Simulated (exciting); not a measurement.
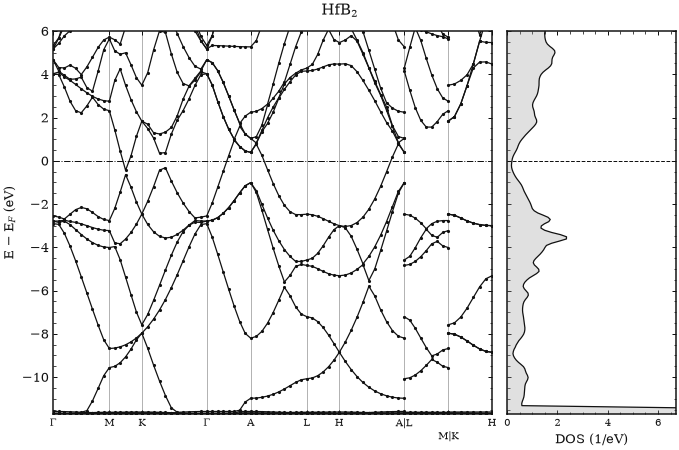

Band structure and density of states of AlB2-type HfB2, space group P6/mmm (No. 191), 3 atoms in the cell (a = 3.140 Å, c = 3.480 Å (hexagonal axes)). Computed with exciting: LDA, all-electron LAPW+lo, shipped species files, valence relativity iora*, no spin polarisation, no spin-orbit coupling, 10×10×8 k mesh, Fermi-Dirac smearing of 0.05 eV. Energies are counted from the Fermi level.

A metal: bands cross the Fermi level along this path. At L the nearest levels lie 2.47 eV below and 4.15 eV above the Fermi level. The density of states at the Fermi level is about 0.19 per eV and cell (mean within 0.25 eV), or 0.065 per atom.

Spin-orbit coupling is left out, which matters for Hf. Bands are joined in order of energy, so crossings between the computed points show as kinks or gaps.

The LDA band structure behind this (3 atoms in its input) took 5.7 min on one thread of Arm Neoverse V1. The command was `OMP_NUM_THREADS=1 exciting_smp`. The host was shared with other jobs.
